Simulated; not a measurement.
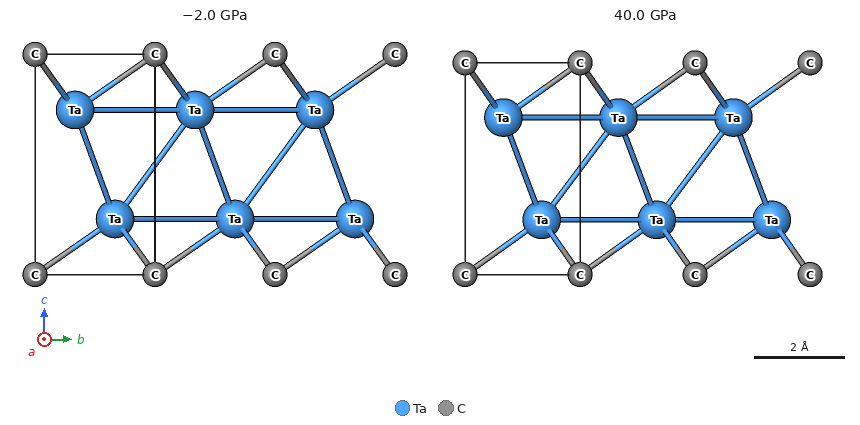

Crystalline Ta2C (set up in P-3m1), relaxed (cell and atoms) at several target pressures. The picture shows the first and the last member. Style: ball-and-stick. Shown: the cell of the calculation, repeated 1 × 3 × 1 with one cell outlined, along the a axis.

Computed with an electronic-structure code: DFT PBEsol, scalar-relativistic, plane waves, PAW. Settings: plane-wave cutoff 420 eV; k-point mesh 18 × 18 × 8; occupations gaussian; smearing width 0.1 eV; no spin polarisation; cell and atoms relaxed; force threshold 0.008 eV/Å.

```tsv
pressure (GPa)	volume (Å³/atom)	a (Å)	c (Å)
−2.0	13.713	3.103	4.933
0.0	13.611	3.095	4.921
2.0	13.511	3.088	4.909
5.0	13.370	3.077	4.893
10.0	?	?	?
20.0	12.762	3.028	4.821
40.0	12.124	2.976	4.744
```

> One row is withheld. What does the calculation give there?

Murnaghan's form V = V₀(1 + B′P/B₀)^(−1/B′), with V₀ = 13.611 Å³ from the row at zero pressure, fits the other rows with B₀ = 272 GPa and B′ = 4.02 (largest miss 0.002 Å³). At 10.0 GPa it gives 13.611 × (1 + 4.02 × 10.0/272)^(−1/4.02) = 13.152 Å³ per atom. The calculation gives 13.151 Å³/atom (a = 3.060 Å, c = 4.867 Å). The estimate is 0.001 Å³/atom too high. From the first member to the last: Ta–Ta 3.029 → 2.863 Å, Ta–Ta 3.103 → 2.976 Å, Ta–Ta 3.068 → 2.995 Å.

The whole series:

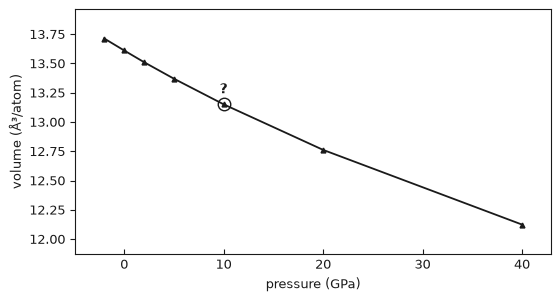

Each member starts from this one structure; whether another phase lies lower wasn't checked.

Time and hardware: 7 of the runs behind this (inputs of 3 atoms) took 45 to 53 s of wall time each (median 49 s), on one thread of Arm Neoverse V2 or Intel Xeon Platinum 8488C (Sapphire Rapids). Among them: PBEsol cell relaxation, 45 s. Launch command of the longest: `dft run input.yaml --threads 1 --pin off --max-ram 2560MiB --backend cpu --events-out ev --progress --plain --runs-dir out`. The hosts were shared, and the program was a development build.
